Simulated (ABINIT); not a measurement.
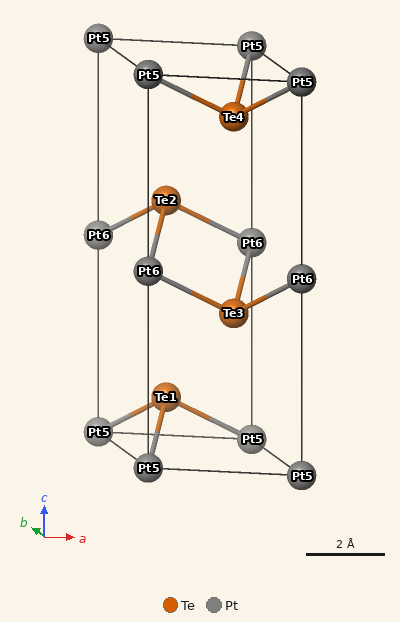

Fig. 1: The structure (ball-and-stick view of the cell of the calculation, seen slightly off an axis; atoms are numbered from 1 in the order of the input). Near neighbours in the crystal (not all of them lie inside the picture): Te has 3 Pt at 2.66 Å; Pt has 6 Te at 2.66 Å.

PtTe$_{2}$: single-point calculation (part 1 of 4)

PtTe$_{2}$ (P-3m1, 6 atoms in the cell), computed with Kohn-Sham DFT of a periodic cell, PBE, DFT+U, JTH PAW PBE v2.0, spin-polarised (ABINIT 10.8.3).

The structure derives from an entry of the Crystallography Open Database.

**Input**
```
pp_dirpath "./"
pseudos "Te.GGA_PBE-JTH.xml, Pt.GGA_PBE-JTH.xml"

acell 4.01799945 4.0179994559 10.42399866 Angstrom
rprim
     1.0000000000     0.0000000000     0.0000000000
    -0.5000000005     0.8660254035     0.0000000000
     0.0000000000     0.0000000000     1.0000000000
ntypat 2
znucl 52 78
natom 6
typat 1 1 1 1 2 2
xred
     0.3333333333     0.6666666667     0.1250000000
     0.3333333333     0.6666666667     0.6250000000
     0.6666666667     0.3333333333     0.3750000000
     0.6666666667     0.3333333333     0.8750000000
     0.0000000000     0.0000000000     0.0000000000
     0.0000000000     0.0000000000     0.5000000000

ecut 544.227725 eV
pawecutdg 40.0

kptopt 1
ngkpt 5 5 2
nshiftk 1
shiftk 0.0 0.0 0.0

ixc 11

nband 27
occopt 7
tsmear 0.00183747

nsppol 2
spinat
     0.0000000000     0.0000000000     0.0000000000
     0.0000000000     0.0000000000     0.0000000000
     0.0000000000     0.0000000000     0.0000000000
     0.0000000000     0.0000000000     0.0000000000
     0.0000000000     0.0000000000     4.0000000000
     0.0000000000     0.0000000000    -4.0000000000

usepawu 1
lpawu -1 2
upawu 0.0 5.0 eV
jpawu 0.0 0.0 eV

nstep 100
tolvrs 1.0e-9

iomode 3
prtwf 0
prteig 0
prtebands 0
enunit 2
prtvol 2
prtden 1
prtvha 1
prtvclmb 1
prtpot 1
```

Machine: 1 thread of Arm Neoverse V2, 24 GiB of memory available, shared host.

Launched with:
```bash
abinit run.abi > log 2>&1
```

**What the program printed**
```
.Version 10.8.3 of ABINIT
 Magnetic group, Shubnikov type IV
 Fedorov space group P-3 m 1 (#164)
 Magnetic Bravais lattice hP_c (primitive hexag., c-magnetic, #29)
================================================================================
 Values of the parameters that define the memory need of the present run
     intxc =       0    ionmov =       0      iscf =      17    lmnmax =      18
     lnmax =       6     mgfft =      80  mpssoang =       3    mqgrid =    5609
     natom =       6  nloc_mem =       2    nspden =       2   nspinor =       1
    nsppol =       2      nsym =      24    n1xccc =       1    ntypat =       2
    occopt =       7   xclevel =       2
       mpw =        4216          nfft =       81920          nkpt =          10
 PAW method is used; the additional fine FFT grid is defined by:
   mgfftf=       120    nfftf =    243000
================================================================================
================================================================================

--------------------------------------------------------------------------------
------------- Echo of variables that govern the present computation ------------
--------------------------------------------------------------------------------
 -outvars: echo values of preprocessed input variables --------
            acell      7.5929185345E+00  7.5929185457E+00  1.9698502604E+01 Bohr
              amu      1.27600000E+02  1.95080000E+02
             ecut      2.00000000E+01 Hartree
           enunit           2
              ixc          11
         kptrlatt        5    0    0      0    5    0      0    0    2
          kptrlen      3.79645927E+01
            lpawu          -1       2
            natom           6
            nband          27
            ngfft          32      32      80
          ngfftdg          45      45     120
             nkpt          10
           nspden           2
           nsppol           2
            nstep         100
             nsym          24
           ntypat           2
           occopt           7
        pawecutdg      4.00000000E+01 Hartree
         pawxcdev           0
        prtebands           0
           prteig           0
           prtpot           1
         prtvclmb           1
           prtvha           1
           prtvol           2
            prtwf           0
            rprim      1.0000000000E+00  0.0000000000E+00  0.0000000000E+00
                      -5.0000000050E-01  8.6602540350E-01  0.0000000000E+00
                       0.0000000000E+00  0.0000000000E+00  1.0000000000E+00
          spgroup         164
           spinat      0.0000000000E+00  0.0000000000E+00  0.0000000000E+00
                       0.0000000000E+00  0.0000000000E+00  0.0000000000E+00
                       0.0000000000E+00  0.0000000000E+00  0.0000000000E+00
                       0.0000000000E+00  0.0000000000E+00  0.0000000000E+00
                       0.0000000000E+00  0.0000000000E+00  4.0000000000E+00
                       0.0000000000E+00  0.0000000000E+00 -4.0000000000E+00
           tolvrs      1.00000000E-09
           tsmear      1.83747000E-03 Hartree
            typat      1  1  1  1  2  2
            upawu      0.00000000E+00  1.83746611E-01 Hartree
          usepawu           1
           useylm           1
           xangst     -3.3059997477E-09  2.3197930667E+00  1.3029998325E+00
                      -3.3059997477E-09  2.3197930667E+00  6.5149991625E+00
                       2.0089997233E+00  1.1598965334E+00  3.9089994975E+00
                       2.0089997233E+00  1.1598965334E+00  9.1209988275E+00
                       0.0000000000E+00  0.0000000000E+00  0.0000000000E+00
                       0.0000000000E+00  0.0000000000E+00  5.2119993300E+00
            xcart     -6.2474340955E-09  4.3837735649E+00  2.4623128255E+00
                      -6.2474340955E-09  4.3837735649E+00  1.2311564128E+01
                       3.7964592642E+00  2.1918867824E+00  7.3869384766E+00
                       3.7964592642E+00  2.1918867824E+00  1.7236189779E+01
                       0.0000000000E+00  0.0000000000E+00  0.0000000000E+00
                       0.0000000000E+00  0.0000000000E+00  9.8492513021E+00
             xred      3.3333333333E-01  6.6666666667E-01  1.2500000000E-01
                       3.3333333333E-01  6.6666666667E-01  6.2500000000E-01
                       6.6666666667E-01  3.3333333333E-01  3.7500000000E-01
                       6.6666666667E-01  3.3333333333E-01  8.7500000000E-01
                       0.0000000000E+00  0.0000000000E+00  0.0000000000E+00
                       0.0000000000E+00  0.0000000000E+00  5.0000000000E-01
            znucl       52.00000   78.00000

================================================================================

 chkinp: Checking input parameters for consistency.

================================================================================
== DATASET  1 ==================================================================

--- !DatasetInfo
iteration_state: {dtset: 1, }
dimensions: {natom: 6, nkpt: 10, mband: 27, nsppol: 2, nspinor: 1, nspden: 2, mpw: 4216, }
cutoff_energies: {ecut:  20.0, pawecutdg:  40.0, }
electrons: {nelect:   4.40000000E+01, charge:   0.00000000E+00, occopt:   7.00000000E+00, tsmear:   1.83747000E-03, }
meta: {optdriver: 0, ionmov: 0, optcell: 0, iscf: 17, paral_kgb: 0, }
...

 Exchange-correlation functional for the present dataset will be:
  GGA: Perdew-Burke-Ernzerhof functional - ixc=11
  J.P.Perdew, K.Burke, M.Ernzerhof, PRL 77, 3865 (1996)

 Real(R)+Recip(G) space primitive vectors, cartesian coordinates (Bohr,Bohr^-1):
 R(1)=  7.5929185  0.0000000  0.0000000  G(1)=  0.1317017  0.0760380  0.0000000
 R(2)= -3.7964593  6.5756603  0.0000000  G(2)=  0.0000000  0.1520760  0.0000000
 R(3)=  0.0000000  0.0000000 19.6985026  G(3)=  0.0000000  0.0000000  0.0507653
 Unit cell volume ucvol=  9.8351577E+02 bohr^3
 Angles (23,13,12)=  9.00000000E+01  9.00000000E+01  1.20000000E+02 degrees

 Coarse grid specifications (used for wave-functions):

 getcut: wavevector=  0.0000  0.0000  0.0000  ngfft=  32  32  80
         ecut(hartree)=     20.000   => boxcut(ratio)=   2.01733

 Fine grid specifications (used for densities):

 getcut: wavevector=  0.0000  0.0000  0.0000  ngfft=  45  45 120
         ecut(hartree)=     40.000   => boxcut(ratio)=   2.03540

--- Pseudopotential description ------------------------------------------------
- pspini: atom type   1  psp file is ./Te.GGA_PBE-JTH.xml
 Pseudopotential format is: paw10
 basis_size (lnmax)=  4 (lmn_size=  8), orbitals=   0   0   1   1
 Spheres core radius: rc_sph= 2.31107438
 Shapefunction is SIN type: shapef(r)=[sin(pi*r/rshp)/(pi*r/rshp)]**2
 Radius for shape functions =  2.10488624
 Compensation charge density is not taken into account in XC energy/potential

- pspini: atom type   2  psp file is ./Pt.GGA_PBE-JTH.xml
 Pseudopotential format is: paw10
 basis_size (lnmax)=  6 (lmn_size= 18), orbitals=   0   0   1   1   2   2
 Spheres core radius: rc_sph= 2.51621648
 Shapefunction is SIN type: shapef(r)=[sin(pi*r/rshp)/(pi*r/rshp)]**2
 Radius for shape functions =  2.25451594
 Compensation charge density is not taken into account in XC energy/potential

   2.21955032E+04                                ecore*ucvol(ha*bohr**3)
--------------------------------------------------------------------------------

 ******************************************
 DFT+U Method used: FLL
 ******************************************

================================================================================

--- !BeginCycle
iteration_state: {dtset: 1, }
solver: {iscf: 17, nstep: 100, nline: 4, wfoptalg: 10, }
tolerances: {tolvrs: 1.00E-09, }
...

     iter   Etot(hartree)      deltaE(h)  residm     nres2   difmagsph maxmagsph
 ETOT  1  -86.848867747726    -8.685E+01 8.125E-02 5.073E+01 6.265E-01 6.265E-01
 ETOT  2  -86.653052885812     1.958E-01 2.870E-02 1.469E+01 1.117E-01 5.168E-01
 ETOT  3  -86.863080759848    -2.100E-01 7.172E-03 8.301E+00 8.889E-02 4.286E-01
 ETOT  4  -86.997176125365    -1.341E-01 9.915E-04 5.241E+00 1.364E-01 2.930E-01
 ETOT  5  -87.010992429838    -1.382E-02 6.842E-04 2.678E+00 1.931E-01 1.028E-01
 ETOT  6  -87.022562010323    -1.157E-02 1.923E-04 2.302E+00 3.980E-02 6.298E-02
 ETOT  7  -87.026963355783    -4.401E-03 1.170E-04 2.200E+00 2.653E-02 3.645E-02
 ETOT  8  -87.037754396976    -1.079E-02 1.295E-04 1.452E+00 4.321E-02 1.604E-02
 ETOT  9  -87.048103671148    -1.035E-02 4.987E-05 1.109E+00 1.478E-02 2.032E-02
 ETOT 10  -87.063515456025    -1.541E-02 1.048E-04 7.935E-01 7.002E-03 1.626E-02
 ETOT 11  -87.070291366741    -6.776E-03 1.132E-04 6.399E-01 8.089E-03 1.374E-02
 ETOT 12  -87.084908391827    -1.462E-02 1.720E-04 1.508E-01 7.208E-03 7.736E-03
 ETOT 13  -87.085551241620    -6.428E-04 3.451E-04 1.371E-01 2.012E-03 5.724E-03
 ETOT 14  -87.087124620674    -1.573E-03 1.149E-04 4.285E-02 2.923E-03 3.244E-03
 ETOT 15  -87.087306341426    -1.817E-04 3.946E-04 1.026E-03 4.523E-03 1.795E-03
 ETOT 16  -87.087359447121    -5.311E-05 6.641E-05 1.190E-03 8.034E-04 1.496E-03
 ETOT 17  -87.087358540304     9.068E-07 1.520E-04 4.205E-04 3.777E-04 1.118E-03
 ETOT 18  -87.087359808119    -1.268E-06 3.661E-05 5.510E-05 3.461E-04 7.948E-04
 ETOT 19  -87.087360518788    -7.107E-07 6.751E-05 2.750E-05 3.938E-04 4.115E-04
 ETOT 20  -87.087360328484     1.903E-07 1.964E-05 2.330E-05 6.725E-05 3.477E-04
 ETOT 21  -87.087360096081     2.324E-07 3.135E-05 2.296E-05 7.436E-05 2.861E-04
 ETOT 22  -87.087360273092    -1.770E-07 1.057E-05 1.636E-05 1.042E-04 1.820E-04
 ETOT 23  -87.087360543495    -2.704E-07 1.181E-05 7.214E-06 6.951E-05 1.124E-04
 ETOT 24  -87.087360696777    -1.533E-07 5.270E-06 1.917E-06 6.146E-05 5.099E-05
 ETOT 25  -87.087360735777    -3.900E-08 5.936E-06 6.654E-07 3.476E-05 2.066E-05
 ETOT 26  -87.087360740050    -4.273E-09 2.749E-06 5.055E-07 1.084E-05 1.372E-05
 ETOT 27  -87.087360742349    -2.299E-09 3.132E-06 3.742E-07 2.839E-06 1.203E-05
 ETOT 28  -87.087360750414    -8.065E-09 1.408E-06 3.240E-08 8.310E-06 4.615E-06
 ETOT 29  -87.087360750455    -4.138E-11 1.653E-06 2.759E-08 3.182E-06 7.405E-06
 ETOT 30  -87.087360750559    -1.038E-10 7.378E-07 2.253E-08 1.368E-06 8.011E-06
 ETOT 31  -87.087360750900    -3.409E-10 8.784E-07 1.200E-08 9.093E-07 7.239E-06
 ETOT 32  -87.087360750985    -8.546E-11 3.937E-07 9.865E-09 2.724E-06 4.581E-06
 ETOT 33  -87.087360751135    -1.501E-10 4.676E-07 5.756E-09 3.990E-06 1.851E-06
 ETOT 34  -87.087360751243    -1.079E-10 2.102E-07 1.239E-09 6.080E-07 1.431E-06
 ETOT 35  -87.087360751264    -2.026E-11 2.494E-07 4.412E-10 4.193E-07 1.111E-06

 At SCF step   35       nres2   =  4.41E-10 < tolvrs=  1.00E-09 =>converged.

 Cartesian components of stress tensor (hartree/bohr^3)
  sigma(1 1)= -2.95982858E-04  sigma(3 2)=  0.00000000E+00
  sigma(2 2)= -2.95982909E-04  sigma(3 1)=  0.00000000E+00
  sigma(3 3)= -2.41235502E-04  sigma(2 1)=  3.22788049E-11

--- !ResultsGS
iteration_state: {dtset: 1, }
comment   : Summary of ground state results
lattice_vectors:
- [  7.5929185,   0.0000000,   0.0000000, ]
- [ -3.7964593,   6.5756603,   0.0000000, ]
- [  0.0000000,   0.0000000,  19.6985026, ]
lattice_lengths: [   7.59292,    7.59292,   19.69850, ]
lattice_angles: [ 90.000,  90.000, 120.000, ] # degrees, (23, 13, 12)
lattice_volume:   9.8351577E+02
convergence: {deltae: -2.026E-11, res2:  4.412E-10, residm:  2.494E-07, diffor: null, }
etotal    :  -8.70873608E+01
entropy   :   0.00000000E+00
fermie    :  -1.31961646E-01
cartesian_stress_tensor: # hartree/bohr^3
- [ -2.95982858E-04,   3.22788049E-11,   0.00000000E+00, ]
- [  3.22788049E-11,  -2.95982909E-04,   0.00000000E+00, ]
- [  0.00000000E+00,   0.00000000E+00,  -2.41235502E-04, ]
pressure_GPa:   8.1712E+00
xred      :
- [  3.3333E-01,   6.6667E-01,   1.2500E-01, Te]
- [  3.3333E-01,   6.6667E-01,   6.2500E-01, Te]
- [  6.6667E-01,   3.3333E-01,   3.7500E-01, Te]
- [  6.6667E-01,   3.3333E-01,   8.7500E-01, Te]
- [  0.0000E+00,   0.0000E+00,   0.0000E+00, Pt]
- [  0.0000E+00,   0.0000E+00,   5.0000E-01, Pt]
cartesian_forces: # hartree/bohr
- [ -1.43741680E-26,   4.80464353E-26,   2.04382420E-02, ]
- [  1.85351113E-26,  -1.41955377E-26,   2.04382420E-02, ]
- [ -2.68569980E-26,  -4.04026843E-26,  -2.04382420E-02, ]
- [  1.74003086E-26,  -1.74714308E-27,  -2.04382420E-02, ]
- [  2.64787305E-27,   4.14946487E-27,  -0.00000000E+00, ]
- [  2.64787305E-27,   4.14946487E-27,  -0.00000000E+00, ]
force_length_stats: {min:   4.92232571E-27, max:   2.04382420E-02, mean:   1.36254946E-02, }
...

 Integrated electronic and magnetization densities in atomic spheres:
 ------------------------------------------------------------------------------------------------------------
 Radius=ratsph(iatom), smearing ratsm=  0.0000. Diff(up-dn)=approximate z local magnetic moment.
    Atom    Radius    up_density   dn_density  Total(up+dn)  Diff(up-dn)
    1 Te   2.31107     1.556018     1.556019      3.112038    -0.000001
    2 Te   2.31107     1.556019     1.556018      3.112037     0.000001
    3 Te   2.31107     1.556019     1.556018      3.112037     0.000001
    4 Te   2.31107     1.556018     1.556019      3.112038    -0.000001
    5 Pt   2.51622     4.412869     4.412868      8.825736     0.000001
    6 Pt   2.51622     4.412868     4.412869      8.825736    -0.000001
 ------------------------------------------------------------------------------------------------------------
  Sum:                15.049811    15.049811     30.099623    -0.000000
 Total magnetization (from the atomic spheres):               -0.000000
 Total magnetization (exact up - dn):                         -0.000000

 ---------- DFT+U DATA ---------------------------------------------------

 ====== For Atom     5, occupations for correlated orbitals. lpawu =   2

 Atom   5. Occ. for lpawu and for spin  1 =   3.91975
 Atom   5. Occ. for lpawu and for spin  2 =   3.91975
 => On atom   5,  local Mag. for lpawu is       -0.000001

 == Occupation matrix for correlated orbitals:

 Occupation matrix for spin  1
     0.78695    0.00000    0.00000    0.08403    0.00000
     0.00000    0.74653    0.00000    0.00000    0.08403
     0.00000    0.00000    0.85280    0.00000    0.00000
     0.08403    0.00000    0.00000    0.74653    0.00000
     0.00000    0.08403    0.00000    0.00000    0.78695

 Occupation matrix for spin  2
     0.78695    0.00000    0.00000    0.08403    0.00000
     0.00000    0.74653    0.00000    0.00000    0.08403
     0.00000    0.00000    0.85280    0.00000    0.00000
     0.08403    0.00000    0.00000    0.74653    0.00000
     0.00000    0.08403    0.00000    0.00000    0.78695

 ====== For Atom     6, occupations for correlated orbitals. lpawu =   2

 Atom   6. Occ. for lpawu and for spin  1 =   3.91975
 Atom   6. Occ. for lpawu and for spin  2 =   3.91975
 => On atom   6,  local Mag. for lpawu is        0.000001

 == Occupation matrix for correlated orbitals:

 Occupation matrix for spin  1
     0.78695    0.00000    0.00000    0.08403    0.00000
     0.00000    0.74653    0.00000    0.00000    0.08403
     0.00000    0.00000    0.85280    0.00000    0.00000
     0.08403    0.00000    0.00000    0.74653    0.00000
     0.00000    0.08403    0.00000    0.00000    0.78695

 Occupation matrix for spin  2
     0.78695    0.00000    0.00000    0.08403    0.00000
     0.00000    0.74653    0.00000    0.00000    0.08403
     0.00000    0.00000    0.85280    0.00000    0.00000
     0.08403    0.00000    0.00000    0.74653    0.00000
     0.00000    0.08403    0.00000    0.00000    0.78695
```

Cost: the PBE+U single point behind this (6 atoms in its input) took 4 min of wall time on one thread of Arm Neoverse V2. The machine was shared with other jobs, which can slow a run.
